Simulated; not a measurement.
Geometry relaxation, with input and output: ZnO (part 3 of 3)

The same run, continued: ZnO (slab, 16 atoms in the cell); DFT PBEsol, scalar-relativistic, plane waves, PAW, no spin polarisation; cutoff 420 eV, 9×5×1 k-mesh, Gaussian smearing of 0.05 eV. The structure derives from an entry of the Crystallography Open Database. The input holds or restrains some coordinates. Forces given for the steps count only the free coordinates. It belongs to a series of runs on one base structure; here: clean slab, lower half held.

Geometry of the input (Å; fractional positions):
```
3.2300  0.0000  0.0000
-1.6150  5.9172  0.0000
0.0000  0.0000  25.7398
Zn 0.8797  0.7595  0.3302
Zn 0.1484  0.2967  0.3462
O  0.7326  0.4652  0.3665
O  0.0012  0.0025  0.3825
Zn 0.4915  0.9830  0.4260
Zn 0.7601  0.5202  0.4420
O  0.3444  0.6887  0.4623
O  0.6130  0.2260  0.4782
Zn 0.1032  0.2065  0.5218
Zn 0.3718  0.7437  0.5377
O  0.9561  0.9122  0.5580
O  0.2247  0.4494  0.5740
Zn 0.7150  0.4299  0.6175
Zn 0.9836  0.9672  0.6335
O  0.5678  0.1357  0.6538
O  0.8365  0.6729  0.6698
```

### Output, continued
```
  k-point 2: bands = ["-20.0559", "-19.7020", "-18.6372", "-18.4313", "-18.1498", "-17.9888", "-17.5385", "-17.0754", "-8.5963", "-8.3596", "-8.2619", "-8.1740", "-7.9847", "-7.7102", "-7.4907", "-7.4270", "-7.3332", "-7.2030", "-7.1765", "-7.1142", "-6.9974", "-6.9468", "-6.9028", "-6.8338", "-6.8301", "-6.7444", "-6.5800", "-6.4972", "-6.4876", "-6.4360", "-6.3692", "-6.2926", "-6.2734", "-6.1404", "-6.0774", "-6.0151", "-6.0007", "-5.9436", "-5.7319", "-5.7046", "-5.6113", "-5.4533", "-5.2501", "-5.2385", "-5.1922", "-5.1537", "-5.1505", "-5.0624", "-5.0601", "-4.9823", "-4.8099", "-4.5003", "-4.1104", "-3.9324", "-3.8679", "-3.6045", "-3.2615", "-3.0713", "-2.9936", "-2.8920", "-2.6079", "-2.4122", "-2.1902", "-2.0860", "-1.7841", "-1.6928", "-1.3787", "-1.3320", "-1.2402", "-1.0780", "-1.0654", "-0.7459", "-0.3213", "-0.2806", "2.0436", "2.8361", "3.2847", "4.0007", "4.1545", "4.4938", "4.7227", "5.2644", "5.4931", "5.6561", "6.0540", "6.4626", "6.6594", "6.7962"]
  k-point 22: bands = ["-19.8124", "-19.4504", "-18.3872", "-18.1435", "-17.9096", "-17.7281", "-17.4199", "-16.9478", "-8.4117", "-8.3817", "-8.1303", "-7.9589", "-7.8400", "-7.6506", "-7.5412", "-7.3545", "-7.2940", "-7.2575", "-7.0783", "-7.0041", "-6.9625", "-6.8907", "-6.8044", "-6.6864", "-6.5955", "-6.4977", "-6.4601", "-6.3804", "-6.2939", "-6.2739", "-6.2054", "-6.1781", "-6.1223", "-6.0726", "-6.0420", "-5.9160", "-5.8851", "-5.7976", "-5.7005", "-5.6148", "-5.5633", "-5.4557", "-5.3671", "-5.2686", "-5.2384", "-5.2079", "-5.1346", "-5.1231", "-5.0279", "-4.9657", "-4.9203", "-4.8865", "-4.8441", "-4.5827", "-4.5564", "-4.2996", "-4.0295", "-3.8019", "-3.6840", "-3.4646", "-3.3409", "-3.0569", "-3.0091", "-2.5582", "-2.3746", "-2.3428", "-1.9798", "-1.7948", "-1.6518", "-1.4344", "-1.0706", "-0.6465", "0.1175", "1.4617", "2.0216", "3.8691", "4.1990", "4.8213", "5.3587", "5.6664", "5.9600", "6.1420", "6.4475", "6.6210", "6.8096", "7.1151", "7.1696", "7.4236"]
--- Relaxed structure (6 steps of the walk, 6 accepted, 0 SCFs on fresh bases) ---
  F+E_penalty+E_count = -30730.71147740 eV   max|allowed force component| = 1.406e-2 eV/Å
  atoms:
    - { symbol: Zn, position: [0.87974704895, 0.7594940979, 0.3302275872] }
    - { symbol: Zn, position: [0.14837021695000002, 0.2967404339, 0.3461884501] }
    - { symbol: O, position: [0.7326227777000001, 0.4652455554, 0.3665160175] }
    - { symbol: O, position: [0.0012459456500000087, 0.0024918913, 0.38247688039999994] }
    - { symbol: Zn, position: [0.49148605685, 0.9829721137, 0.42599276459999996] }
    - { symbol: Zn, position: [0.7601092248, 0.5202184496, 0.44195362759999995] }
    - { symbol: O, position: [0.34436178554999997, 0.6887235710999999, 0.4622811949999999] }
    - { symbol: O, position: [0.61298495355, 0.2259699071, 0.4782420579] }
    - { symbol: Zn, position: [0.10258319371272309, 0.20502755279799295, 0.524290641212851] }
    - { symbol: Zn, position: [0.3718631879842962, 0.7438982722481592, 0.5402109174944988] }
    - { symbol: O, position: [0.9540440974634221, 0.9082984424232518, 0.5549583328850758] }
    - { symbol: O, position: [0.22507396844838543, 0.4502369766787004, 0.5734515681895985] }
    - { symbol: Zn, position: [0.7185575137216987, 0.4362430399672696, 0.6206640154878468] }
    - { symbol: Zn, position: [0.984437497465716, 0.9694622727731398, 0.6365771721149874] }
    - { symbol: O, position: [0.5655644172489538, 0.1317960402765664, 0.6394697389309492] }
    - { symbol: O, position: [0.8414424607607958, 0.6838669213658781, 0.6626660039323303] }
```

### Trajectory as extended XYZ (Å, eV, eV/Å), 6 frames, from step=1 to step=6
```
16
Lattice="3.2300 0.0000 0.0000 -1.6150 5.9172 0.0000 0.0000 0.0000 25.7398" Properties=species:S:1:pos:R:3:forces:R:3 step=1 energy=-30730.07928
Zn    1.6150    4.4941    8.5000   -0.0005   0.1539  -0.2155
Zn    0.0000    1.7559    8.9108   -0.0011   0.0113   0.8904
O     1.6150    2.7530    9.4341    0.0007  -0.5208  -0.8639
O     0.0000    0.0147    9.8449    0.0007   0.4006  -0.5778
Zn    0.0000    5.8165   10.9650   -0.0001  -0.0345   0.6155
Zn    1.6150    3.0783   11.3758   -0.0001  -0.0038   0.7899
O     0.0000    4.0753   11.8990   -0.0001  -0.0247  -0.6463
O     1.6150    1.3371   12.3099    0.0004   0.0250  -0.6118
Zn    0.0000    1.2216   13.4300   -0.0003  -0.0412   0.6402
Zn    0.0000    4.4006   13.8408    0.0001   0.0356   0.6984
O     1.6150    5.3977   14.3640   -0.0002  -0.0138  -0.7786
O     0.0000    2.6595   14.7748    0.0001  -0.0237  -0.7040
Zn    1.6150    2.5440   15.8949   -0.0007   0.1498   1.6901
Zn    1.6150    5.7230   16.3058   -0.0023  -0.1333   2.0296
O     1.6150    0.8028   16.8290    0.0010  -0.2503  -1.3639
O     1.6150    3.9819   17.2398    0.0023   0.2701  -1.5920
16
Lattice="3.2300 0.0000 0.0000 -1.6150 5.9172 0.0000 0.0000 0.0000 25.7398" Properties=species:S:1:pos:R:3:forces:R:3 step=2 energy=-30730.36108
Zn    1.6150    4.4941    8.5000   -0.0002   0.1537  -0.1770
Zn    0.0000    1.7559    8.9108   -0.0004   0.0081   0.9219
O     1.6150    2.7530    9.4341    0.0004  -0.5164  -0.9186
O     0.0000    0.0147    9.8449    0.0003   0.3999  -0.6467
Zn    0.0000    5.8165   10.9650    0.0000  -0.0415   0.6958
Zn    1.6150    3.0783   11.3758   -0.0001  -0.0018   0.8649
O     0.0000    4.0753   11.8990   -0.0002  -0.0097  -0.5984
O     1.6150    1.3371   12.3099    0.0001   0.0065  -0.5883
Zn    0.0000    1.2137   13.4433    0.0000  -0.0522   0.4805
Zn    0.0000    4.3983   13.8577    0.0000   0.0435   0.5296
O     1.6150    5.3927   14.3615   -0.0004  -0.0399  -0.7015
O     0.0001    2.6541   14.7651    0.0002  -0.0209  -0.5269
Zn    1.6151    2.5392   15.9025    0.0003   0.1308   1.2998
Zn    1.6150    5.7122   16.3254   -0.0027  -0.1543   1.5211
O     1.6151    0.7816   16.7373    0.0009  -0.1167  -0.9736
O     1.6158    3.9834   17.1699    0.0018   0.2110  -1.1826
16
Lattice="3.2300 0.0000 0.0000 -1.6150 5.9172 0.0000 0.0000 0.0000 25.7398" Properties=species:S:1:pos:R:3:forces:R:3 step=3 energy=-30730.68127
Zn    1.6150    4.4941    8.5000    0.0002   0.1517  -0.0594
Zn    0.0000    1.7559    8.9108    0.0007  -0.0003   1.0153
O     1.6150    2.7530    9.4341   -0.0002  -0.5025  -1.0832
O     0.0000    0.0147    9.8449   -0.0005   0.3978  -0.8466
Zn    0.0000    5.8165   10.9650    0.0000  -0.0615   0.9364
Zn    1.6150    3.0783   11.3758    0.0002   0.0047   1.0832
O     0.0000    4.0753   11.8990   -0.0003  -0.0179  -0.6260
O     1.6150    1.3371   12.3099   -0.0007   0.0112  -0.5284
Zn    0.0001    1.1924   13.4829    0.0013   0.2620   0.1460
Zn   -0.0001    4.4009   13.8935   -0.0018  -0.0772   0.1426
O     1.6146    5.3770   14.2952    0.0022  -0.0707   0.0535
O     0.0008    2.6602   14.7599   -0.0053  -0.1045  -0.0892
Zn    1.6160    2.5795   15.9824    0.0072  -0.4244  -0.1966
Zn    1.6143    5.7134   16.4082    0.0016   0.7865  -0.1230
O     1.6148    0.7926   16.5498   -0.0038  -0.1572  -0.2193
O     1.6179    4.0418   17.0295   -0.0010  -0.1974   0.3943
16
Lattice="3.2300 0.0000 0.0000 -1.6150 5.9172 0.0000 0.0000 0.0000 25.7398" Properties=species:S:1:pos:R:3:forces:R:3 step=4 energy=-30730.70808
Zn    1.6150    4.4941    8.5000    0.0003   0.1507  -0.0361
Zn    0.0000    1.7559    8.9108    0.0008  -0.0008   1.0318
O     1.6150    2.7530    9.4341   -0.0002  -0.5022  -1.1168
O     0.0000    0.0147    9.8449   -0.0005   0.4012  -0.8785
Zn    0.0000    5.8165   10.9650    0.0000  -0.0821   1.0049
Zn    1.6150    3.0783   11.3758    0.0003   0.0360   1.1011
O     0.0000    4.0753   11.8990   -0.0003  -0.0401  -0.5661
O     1.6150    1.3371   12.3099    0.0002   0.0451  -0.4888
Zn    0.0003    1.2168   13.4917    0.0000  -0.1168   0.0161
Zn   -0.0003    4.3820   13.9174    0.0008   0.1786  -0.0393
O     1.6147    5.3749   14.2856   -0.0005  -0.0674  -0.0082
O     0.0007    2.6508   14.7740   -0.0020   0.0311  -0.0583
Zn    1.6169    2.5769   15.9804    0.0012   0.0542   0.0369
Zn    1.6138    5.7438   16.3956    0.0034  -0.0701  -0.0597
O     1.6140    0.7809   16.4672   -0.0019  -0.0407   0.0480
O     1.6158    4.0475   17.0537   -0.0016   0.0232   0.0136
16
Lattice="3.2300 0.0000 0.0000 -1.6150 5.9172 0.0000 0.0000 0.0000 25.7398" Properties=species:S:1:pos:R:3:forces:R:3 step=5 energy=-30730.71121
Zn    1.6150    4.4941    8.5000    0.0003   0.1511  -0.0398
Zn    0.0000    1.7559    8.9108    0.0008  -0.0013   1.0291
O     1.6150    2.7530    9.4341   -0.0002  -0.5010  -1.1096
O     0.0000    0.0147    9.8449   -0.0005   0.3994  -0.8753
Zn    0.0000    5.8165   10.9650   -0.0001  -0.0701   0.9867
Zn    1.6150    3.0783   11.3758    0.0003   0.0206   1.1028
O     0.0000    4.0753   11.8990   -0.0002  -0.0312  -0.6240
O     1.6150    1.3371   12.3099   -0.0005   0.0230  -0.4944
Zn    0.0002    1.2112   13.4929    0.0001  -0.0072   0.0153
Zn   -0.0003    4.3971   13.9037    0.0003   0.0185  -0.0049
O     1.6146    5.3698   14.2813    0.0000   0.0359   0.0061
O    -0.0001    2.6625   14.7582    0.0000  -0.0324   0.0334
Zn    1.6165    2.5814   15.9790   -0.0001   0.0043  -0.0137
Zn    1.6139    5.7386   16.3792    0.0022  -0.0112   0.0158
O     1.6139    0.7795   16.4644   -0.0016   0.0164  -0.0196
O     1.6142    4.0504   17.0557   -0.0007  -0.0148  -0.0079
16
Lattice="3.2300 0.0000 0.0000 -1.6150 5.9172 0.0000 0.0000 0.0000 25.7398" Properties=species:S:1:pos:R:3:forces:R:3 step=6 energy=-30730.71148
Zn    1.6150    4.4941    8.5000    0.0003   0.1512  -0.0388
Zn    0.0000    1.7559    8.9108    0.0008  -0.0015   1.0301
O     1.6150    2.7530    9.4341   -0.0002  -0.5004  -1.1108
O     0.0000    0.0147    9.8449   -0.0005   0.3991  -0.8774
Zn    0.0000    5.8165   10.9650   -0.0001  -0.0680   0.9896
Zn    1.6150    3.0783   11.3758    0.0003   0.0188   1.1060
O     0.0000    4.0753   11.8990   -0.0002  -0.0264  -0.6087
O     1.6150    1.3371   12.3099   -0.0004   0.0262  -0.4858
Zn    0.0002    1.2132   13.4951    0.0000   0.0034  -0.0036
Zn   -0.0003    4.4018   13.9049    0.0001   0.0038  -0.0027
O     1.6147    5.3746   14.2845    0.0000  -0.0064  -0.0004
O    -0.0001    2.6642   14.7605   -0.0004  -0.0017  -0.0037
Zn    1.6164    2.5814   15.9758    0.0000   0.0035  -0.0004
Zn    1.6141    5.7365   16.3854    0.0006   0.0025  -0.0010
O     1.6139    0.7799   16.4598   -0.0005  -0.0141   0.0045
O     1.6134    4.0466   17.0569   -0.0001   0.0100   0.0030
```

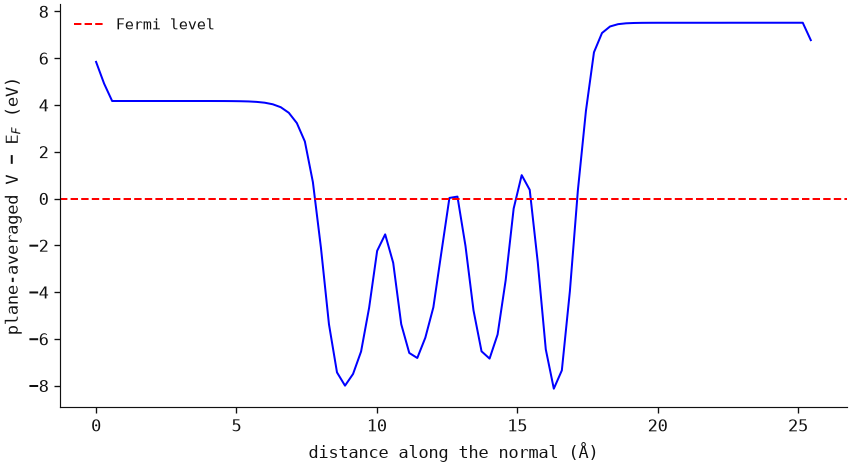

Plane average of the electrostatic potential energy of an electron across the cell, from the Fermi level. The vacuum level lies 7.52 eV above the Fermi level on the upper side and 4.17 eV on the lower.

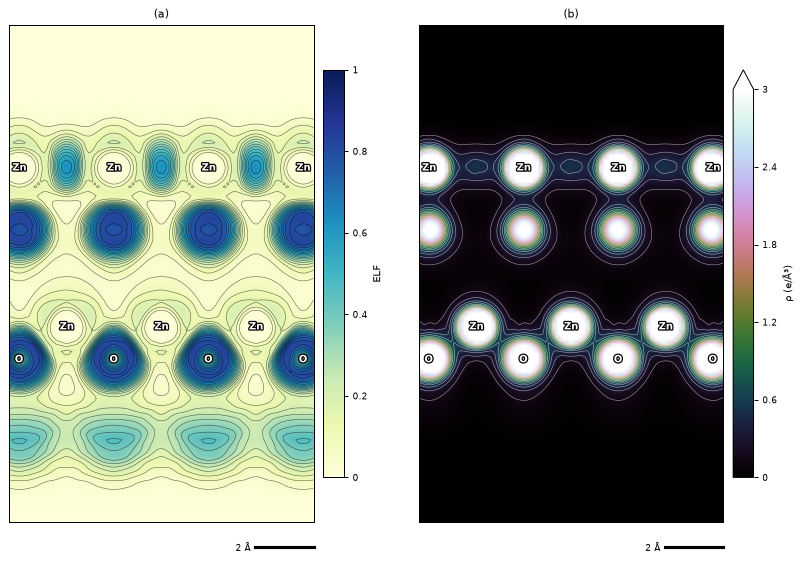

(a) electron localisation function; (b) valence electron density on the (010) plane of the calculation cell, a cut from vacuum to vacuum. Zn–O (1.97 Å): the density is about 0.6 e/Å³ at the midpoint; the ELF is about 0.25 at the midpoint; a polar contact without a shared pair, in a metal. The density dies away to nearly zero in the vacuum. The fields are those of the smooth PAW valence density.

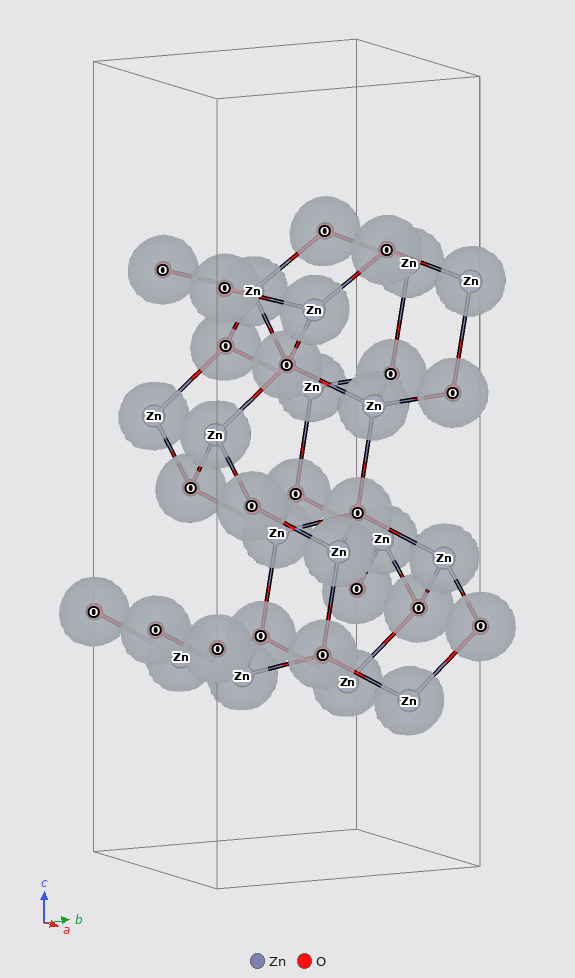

Isosurface of the valence pseudo-density at 1.5 e/Å³ (grey), seen slightly off an axis. Sticks mark near contacts. At this value the density breaks into separate islands; it holds about 65 % of the electrons treated as valence. It is pinched off along the Zn–O (1.82 Å), Zn–O (1.87 Å), Zn–O (1.92 Å) and Zn–O (1.97 Å) contacts. On the grid the lowest density along these lines, outside the cores, is 0.85 e/Å³ (Zn–O, 1.82 Å), 0.76 e/Å³ (Zn–O, 1.87 Å), 0.67 e/Å³ (Zn–O, 1.92 Å) and 0.6 e/Å³ (Zn–O, 1.97 Å).

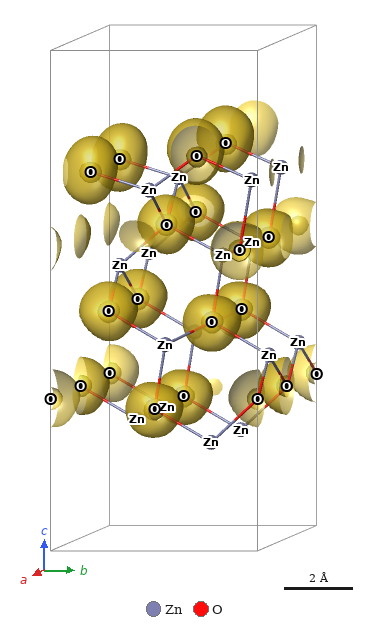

Isosurface of the electron localisation function at 0.65 (yellow), seen slightly off an axis. Only the valence region is drawn (cores and ρ < 0.01 e/Å³ removed). Sticks mark near contacts. Profiles from the grid: Zn–O (1.82 Å): the ELF is about 0.35 at the midpoint; no shared pair; the contact is polar. Zn–O (1.87 Å): the ELF is about 0.30 at the midpoint (no shared pair; the contact is polar).

A run of the PBEsol relaxation behind this (16 atoms in its input) took 1.7 min of wall time on 4 threads of AMD EPYC 9R45 (Zen 5), with a peak memory of 1.7 GiB. Command: `dft run input.yaml --threads 4 --pin off --max-ram 10240MiB --backend cpu --events-out ev --progress --plain --runs-dir out`. The host was shared with other jobs. The program was a development build.
